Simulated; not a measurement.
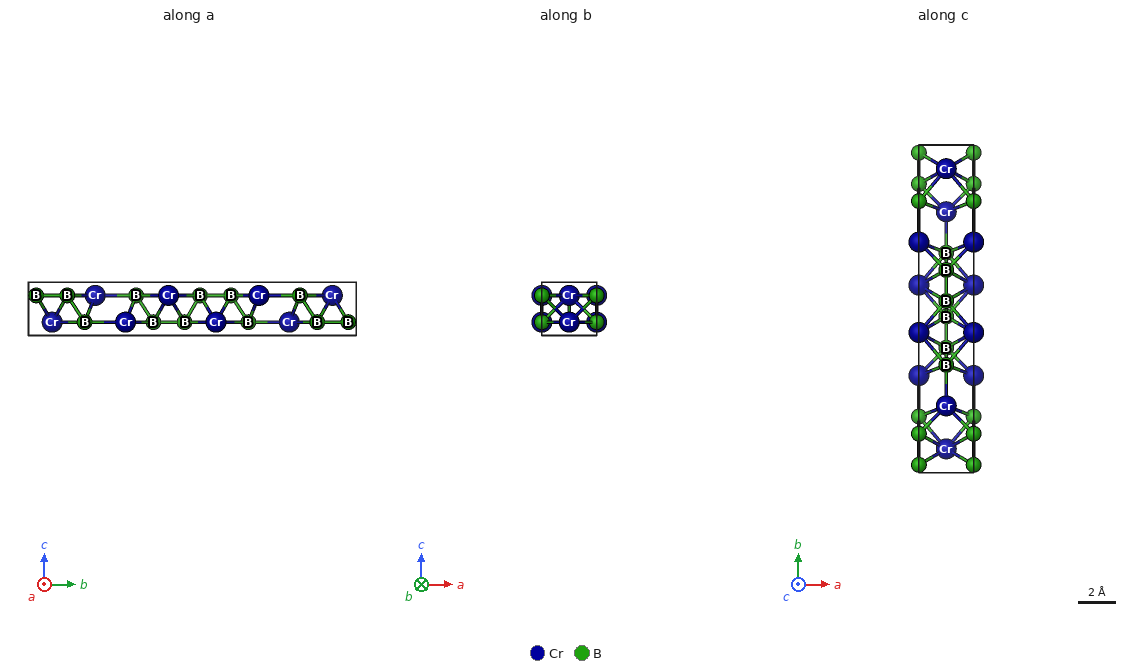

Structure drawing (ball-and-stick), viewed along the a axis, along the b axis and along the c axis. The wireframe shows the conventional unit cell.

The lattice constants are a = 3.03 Å, b = 18.11 Å, c = 2.95 Å, α = 90.00°, β = 90.00°, γ = 90.00°.

Sticks mark B–B up to 1.95 Å, B–Cr up to 2.79 Å (cut-off distances).

### What ratio of elements does the structure have?

Cr$_{2}$B$_{3}$. The cell holds 8 Cr, 12 B, counting shared atoms by their share.

### Lattice type?

Base-centred orthorhombic.

### Which space group does it belong to?

Cmcm (No. 63), with Cr on 4c, Cr on 4c, B on 4c, B on 4c and B on 4c.

### What kind of network do the bonds form?

The bonds build a three-dimensional framework.

The structure was taken from a structure as deposited in the Crystallography Open Database. Earlier steps of the study may have refined or changed the cell and positions. It was run through an electronic-structure code as a DFT input.

At this level of theory the cell isn't at rest (stretched, at -7 GPa), so its distances can differ from those at equilibrium, the more so the softer the solid.

Cost: the PBE single point behind this (10 atoms in its input) took 4.4 s on 4 threads of AMD EPYC 9R45 (Zen 5), with a peak memory of 0.69 GiB. The command was `dft run input.yaml --threads 4 --pin off --max-ram 8192MiB --backend cpu --events-out ev --progress --plain --runs-dir out`. The host was shared, so the time is rough. The program was a development build.
